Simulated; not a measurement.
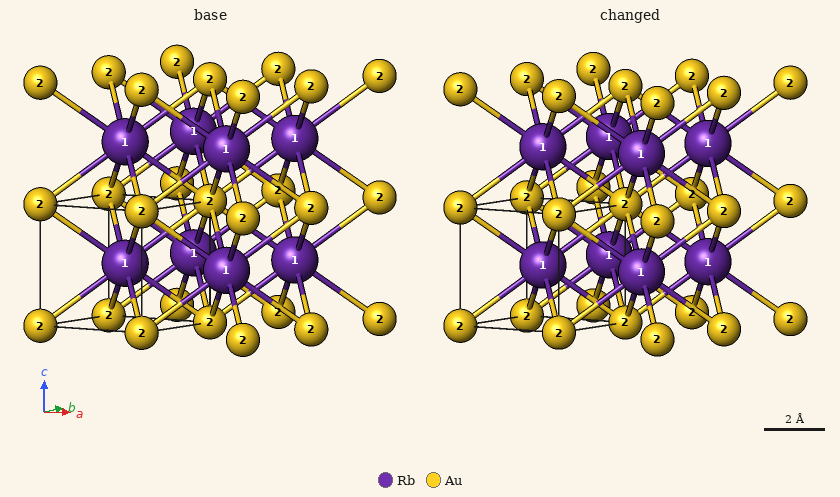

Left: a symmetric starting cell of RbAu. Right: the same structure after one change, at the same scale. A ball-and-stick model of the cell of the calculation, repeated 2 × 2 × 2 with one cell outlined, seen from a free direction.

The calculation used DFT PBEsol, scalar-relativistic, plane waves, PAW. (plane-wave cutoff 420 eV; k-point mesh 10 × 10 × 10; occupations gaussian; smearing width 0.05 eV; no spin polarisation)

What distinguishes the right structure from the left one?

Answer. All lengths are scaled by −2.7 % (volume −7.9 %), the atoms keeping their fractional coordinates. No relaxation follows. The starting cell wasn't computed here and needn't be at equilibrium, so pressure and forces aren't due to the change alone.

How do the computed properties respond?

Answer. The pressure is 0.5 GPa (not all of it need come from the change, since the unchanged cell can be under pressure at this level too). All forces vanish by symmetry. Some distances before and after: Au–Rb 3.549 → 3.453 Å. The space group stays Pm-3m (No. 221).

Cost: the PBEsol single point behind this (2 atoms in its input) took 2.6 s on one thread (processor not recorded). The program was a development build.
